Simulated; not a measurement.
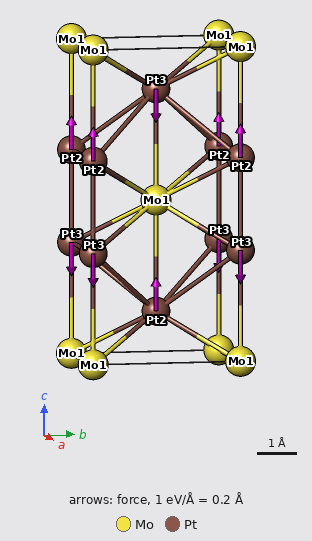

Starting geometry of solid MoPt₂ (set up in Immm) with the computed forces as purple arrows. The picture is a ball-and-stick view of the conventional cell (2 times the calculation's cell), seen slightly off an axis. Lengths and directions refer to the drawn axes.

The start goes back to a measured structure.

Level of theory: DFT, PAW plane waves, PBE. (plane-wave cutoff 420 eV; k-point mesh 7 × 7 × 7; occupations fermi dirac; smearing width 0.0964 eV; no spin polarisation; atoms relaxed in a fixed cell; at most 40 steps)

Is this structure relaxed? If not, where do the atoms go?

It isn't relaxed: the largest force vector, on Pt atoms, is 4.56 eV/Å. The atoms end up moving mostly along the starting forces (cosine between the two patterns 1.00). The largest moves, 0.14 Å, are those of Pt2 and Pt3. Pt3 goes along −c. Mo stays in place. The lattice vectors keep their values. Near-neighbour distances that change, for instance: Pt2–Pt3 2.446 → 2.721 Å, Pt2–Pt3 (another image) 2.962 → 2.811 Å, Mo1–Pt2 2.937 → 2.799 Å, Mo1–Pt2 (another image) 2.707 → 2.772 Å. The space group stays Immm (No. 71). Over 4 accepted moves (5 points after the start) the energy falls by 184 meV per atom. The largest force component goes from 4.6 to under 0.0001 eV/Å. 1 step only repeated the SCF at the same geometry. Cost: 26 s on 2 threads of Arm Neoverse V1 (shared host), peak memory 0.39 GiB.
